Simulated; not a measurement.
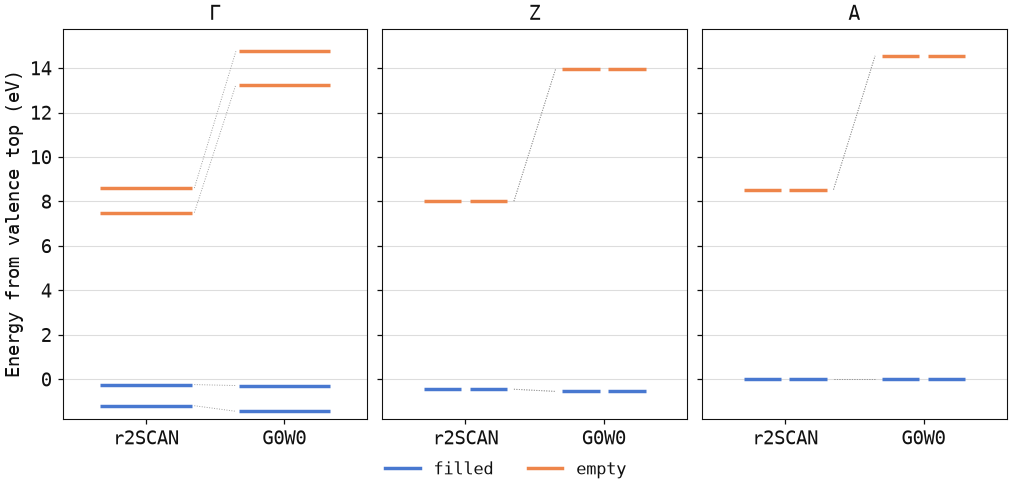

Levels at Γ, Z and A in r2SCAN and in G0W0, each set counted from its own valence top.

System: N, space group P4_2/mnm (No. 136), 4 atoms in the cell, relaxed with r2SCAN+rVV10; a = 3.961 Å, c = 5.133 Å (tetragonal axes). Starting point: r2SCAN, norm-conserving set, no spin polarisation, no spin-orbit coupling, 4×4×4 k mesh, 1252 eV cutoff, fixed occupations. Many-body step: G0W0 with empty bands 302, screening cutoff 140 eV and frequency treatment contour deformation.

What does G0W0 do to the gap?

Answer. Over the k points that were corrected, the smallest gap goes from 7.50 eV in r2SCAN (A to Γ) to 13.26 eV in G0W0 (A to Γ), a change of +5.76 eV (+77 %).

Is the correction a rigid shift of the empty levels?

Answer. Counted from the valence top, the lowest empty level moves by +5.76 eV at Γ, +5.93 eV at Z and +6.02 eV at A; over the 18 points that were corrected the shifts run from +5.76 to +6.10 eV: a spread of 0.34 eV on a mean of 5.96 eV, so one scissor shift describes this level well. The top filled level also moves against the valence top, by −0.10 eV at Z.

What are the quasiparticle weights at the band edges?

Answer. The quasiparticle weight (renormalisation factor) lies between 0.84 and 0.87 for the top filled and first empty levels.

| k point | r2SCAN direct gap (eV) | G0W0 direct gap (eV) |
| --- | --- | --- |
| Γ | 7.74 | 13.54 |
| Z | 8.46 | 14.49 |
| A | 8.53 | 14.55 |

The potentials were made for another functional. The cell comes from a database of computed structures, and whether it is the stable form of this composition wasn't checked. Bands, cutoffs and mesh are finite, so these values aren't at the basis limit.

The run behind this (4 atoms in its input) took 5.6 min of wall time on 2 threads of Arm Neoverse V1, with a peak memory of 1.7 GiB. The command was `dft run input.yaml --threads 2 --pin off --max-ram 3686MiB --backend cpu --events-out ev --progress --plain --runs-dir out`. The host was shared with other jobs. The program was a development build.
